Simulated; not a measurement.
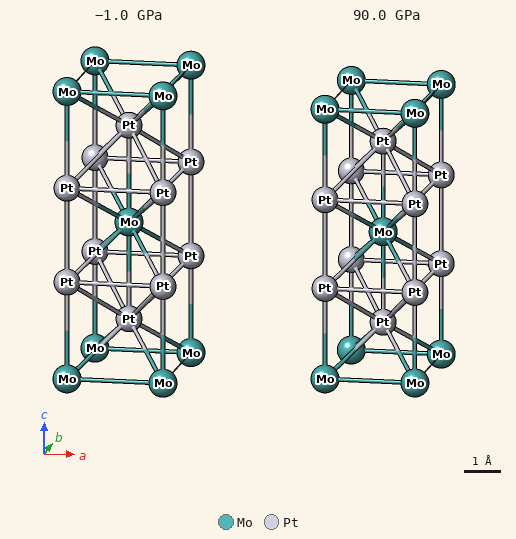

Crystalline MoPt$_{2}$ (set up in Immm), relaxed (cell and atoms) at several target pressures. The picture shows the first and the last member. The picture is a ball-and-stick view of the conventional cell (2 times the calculation's cell), seen slightly off an axis. Lengths and directions refer to the drawn axes.

Computed with an electronic-structure code: DFT PBEsol, scalar-relativistic, plane waves, PAW. Settings: plane-wave cutoff 420 eV; k-point mesh 18 × 18 × 18 at −1.0 to 50.0, 20 × 20 × 20 at 90.0 GPa; occupations gaussian; smearing width 0.1 eV; no spin polarisation; cell and atoms relaxed; force threshold 0.008 eV/Å.

```
pressure (GPa)  volume (Å³/atom)  a (Å)  b (Å)  c (Å)
          −1.0            14.918  2.748  3.937  8.273
           0.0            14.867  2.745  3.933  8.263
           1.0            14.821  2.742  3.929  8.255
           4.0                 ?      ?      ?      ?
          12.0            14.340  2.710  3.889  8.163
          25.0            13.875  2.679  3.848  8.073
          50.0            13.165  2.631  3.784  7.933
          90.0            12.333  2.574  3.704  7.762
```

One row is withheld. What does the calculation give there?

Answer. Murnaghan's form V = V₀(1 + B′P/B₀)^(−1/B′), with V₀ = 14.867 Å³ from the row at zero pressure, fits the other rows with B₀ = 309 GPa and B′ = 4.45 (largest miss 0.004 Å³). At 4.0 GPa it gives 14.867 × (1 + 4.45 × 4.0/309)^(−1/4.45) = 14.681 Å³ per atom. The calculation gives 14.678 Å³/atom (a = 2.733 Å, b = 3.917 Å, c = 8.228 Å). The estimate is 0.003 Å³/atom too high. From the first member to the last: Mo–Pt 2.785 → 2.605 Å, Pt–Pt 2.796 → 2.618 Å, Pt–Pt 2.748 → 2.574 Å.

The whole series:

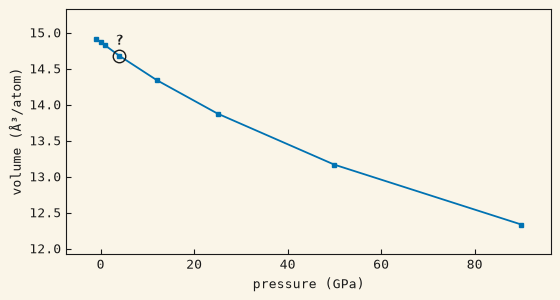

Whether another phase lies lower wasn't checked.

Time and hardware: 8 of the runs behind this (inputs of 3 atoms) needed 80 s to 3.5 min of wall time each (median 2.4 min), on 1 to 2 threads of Intel Xeon 6975P-C (Granite Rapids) or Intel Xeon Platinum 8488C (Sapphire Rapids). Of these: PBEsol cell relaxation, 80 s on 2 threads. Launch command of the longest: `dft run input.yaml --threads 1 --pin off --max-ram 2560MiB --backend cpu --events-out ev --progress --plain --runs-dir out`. The hosts were shared, and the program was a development build.
